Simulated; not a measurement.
Pd

Input

```
crystal:
  lattice:
    - [2.8649494918, 0.0, 0.0]
    - [-1.4324747459, 2.4811190405, 0.0]
    - [0.0, 0.0, 4.774576132]
  atoms:
    - { symbol: Pd, position: [0.6666666667, 0.3333333333, 0.75], spin: 0.41 }
    - { symbol: Pd, position: [0.3333333333, 0.6666666667, 0.25], spin: 0.41 }
basis:
  ecutwfc: 420
kpoints:
  mp_grid: { grid: [18, 18, 10] }
hamiltonian:
  xc: pbe
scf:
  occupations: { method: gaussian, width: 0.1 }
output:
  forces: true
  stress: true
  eigenvalues: true
  populations: true
  write_density: true
  write_potential: true
  elf: true
  volumetric_format: npy
magnetization:
  spin_polarized: true
relax:
  adjacent_minimum: "off"
  f_tol: 0.01
  max_steps: 30
  cell: { stress_tol: 0.1, fix: [volume] }
```

Command:

```sh
dft run input.yaml --threads 1 --pin off --max-ram 2560MiB --backend cpu --events-out ev --progress --plain --runs-dir out
```

Below, planes, directions and counts refer to the conventional cell (a = 2.86 Å, b = 2.86 Å, c = 4.78 Å, α = 90.00°, β = 90.00°, γ = 120.00°).

The fields are those of the relaxed geometry.

Space group P6₃/mmc; a structure from a database of computed crystals, not necessarily the ambient phase; changed on purpose from its base cell (volume × 1.10, shape and atoms relaxed); computed pressure about −12 GPa in this cell; spin-polarised.

Level of theory: DFT PBE, scalar-relativistic, plane waves, PAW.

In a PAW calculation such maps are meaningful between the atoms, not at the nuclei.

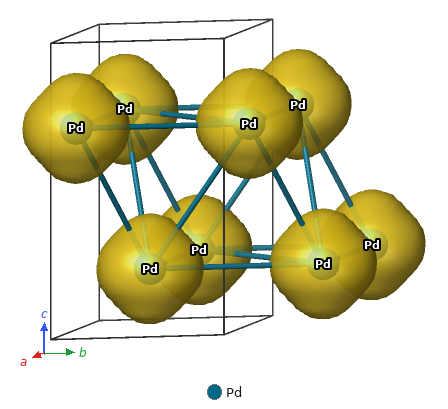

Figure 1. Isosurface of the spin density at +0.05 e/Å³ (yellow), seen slightly off an axis. Sticks mark near contacts.

Where is the spin, and how is it ordered?

The largest spin moments sit on Pd: +0.4 μB (×2) in one cell of 2 atoms: parallel main moments (a ferromagnetic arrangement) in this solution. The cell of the calculation (2 atoms) carries 0.8 μB of net spin moment.

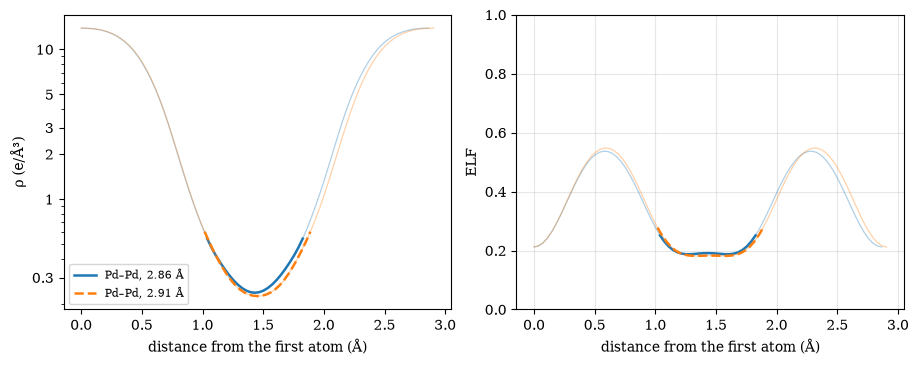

Figure 2. Valence electron density and electron localisation function along straight lines between neighbouring atoms. Thin, pale parts lie inside the atomic spheres.

Compare the contacts.

Pd–Pd (2.86 Å): ρ at the midpoint is about 0.24 e/Å³; the ELF is about 0.20 at the midpoint (no shared electron pair shows on this line).
Pd–Pd (2.91 Å): ρ is about 0.23 e/Å³ halfway; the ELF is about 0.20 at the midpoint: no localised pair shows between them.

Metal or insulator at this level of theory?

It is gapless in this calculation (a metal or semimetal).

The PBE fixed-volume relaxation behind this (2 atoms in its input) took 95 s on one thread of Arm Neoverse N1. The host was shared with other jobs. The program was a development build.
